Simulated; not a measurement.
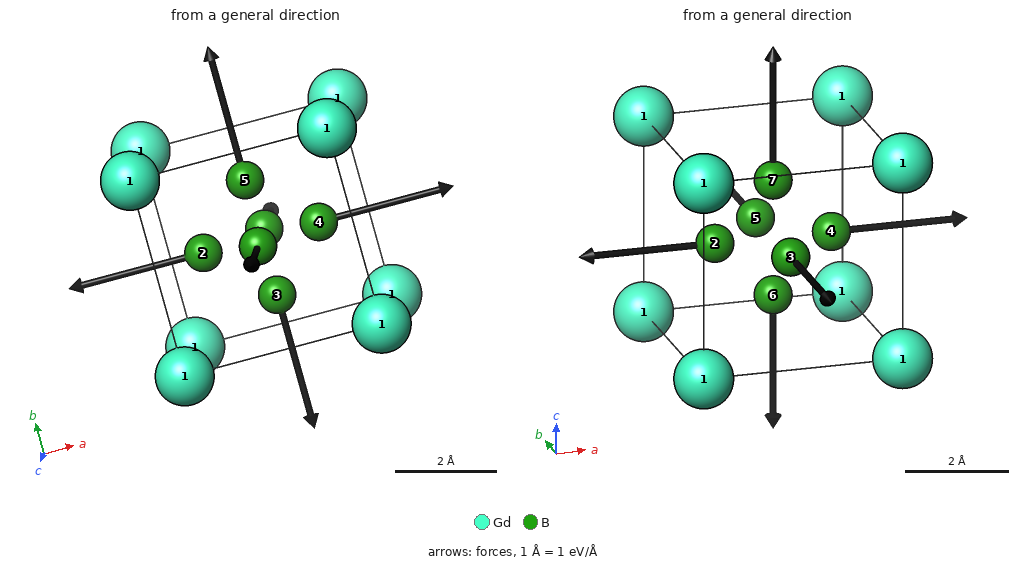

An orthographic spheres-only view of the structure, from two general directions. The simulation cell is outlined; an atom on or near a face, edge or corner is repeated at each equivalent position. The arrows are the computed forces on the atoms.

System: GdB6. Level of theory and settings: DFT, PAW plane waves, PBE, a 420 eV plane-wave basis, k-points on a 6×6×6 grid, Gaussian smearing of 0.013 eV, collinear spins.

Is the structure at a minimum of the energy?

No. The atoms still feel forces of up to about 2.4 eV/Å, far above a usual threshold of 0.01 to 0.03 eV/Å.

The structure is a structure as deposited in the Crystallography Open Database, scaled to 97.2 % of the listed volume; no relaxation was done. The program was used for an electronic-structure calculation on it.

The run behind this (7 atoms in its input) needed 70 s on one thread (processor not recorded). The program was a development build.
